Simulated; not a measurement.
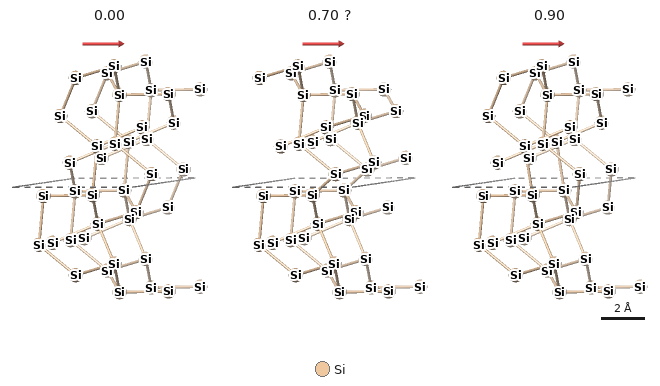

Energy scan for crystalline Si (R-3), in which the crystal above a cut along the (1 1 0) plane of the conventional cell (between a plane of Si below and one of Si above, 0.91 Å apart) is slid rigidly by fractions of an in-plane lattice vector 5.69 Å long (a generalised stacking fault). One cut stands in each cell, which starts 9.3 Å high; nothing is relaxed, and the dashed outline marks the cut, the arrow on top the direction of slip. Style: ball-and-stick. Shown: the layers on both sides of the cut, from the side, nearly along the cut plane.

All numbers below come from an electronic-structure code, DFT LDA, scalar-relativistic, plane waves, PAW. (plane-wave cutoff 420 eV; k-point mesh 7 × 8 × 4; occupations gaussian; smearing width 0.15 eV; no spin polarisation). Energies (free energies at the smearing named) are counted from the relaxed crystal.

```csv
slip (fraction of the lattice vector),γ (mJ/m²)
0.00,0
0.10,359
0.20,1141
0.30,1599
0.40,1587
0.50,1597
0.60,1708
0.70,?
0.80,1344
0.90,406
```

Q: Estimate the missing energy from the other rows, and compare with the calculation.

A: A straight line between the two neighbours gives 1526 mJ/m². A cubic through the four nearest rows (0.50, 0.60, 0.80, 0.90) gives, with Lagrange weights, (−0.1667)(1597) + (0.6667)(1708) + (0.6667)(1344) + (−0.1667)(406) = 1701 mJ/m². The calculation gives 1830 mJ/m², so the cubic is 129 mJ/m² too low and the straight line 304 mJ/m² too low, as the curve bends downwards here. The cubic misses by much of the step between rows, so the curve changes faster here than four points can follow.

The whole profile:

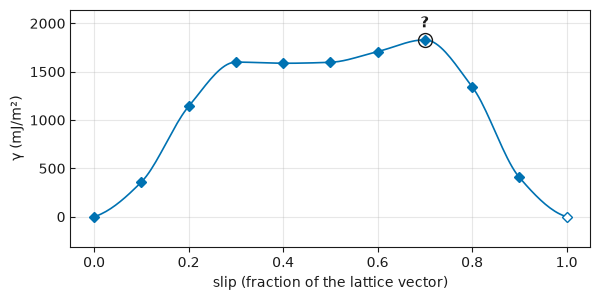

Timing: 10 of the runs behind this (LDA single point; inputs of 16 atoms) took 16 to 24 s of wall time each (median 18 s), on 2 threads of AMD EPYC 9R45 (Zen 5). Launch command: `dft run input.yaml --threads 2 --pin off --max-ram 5120MiB --backend cpu --events-out ev --progress --plain --runs-dir out`. The hosts were shared with other jobs. The program was a development build.
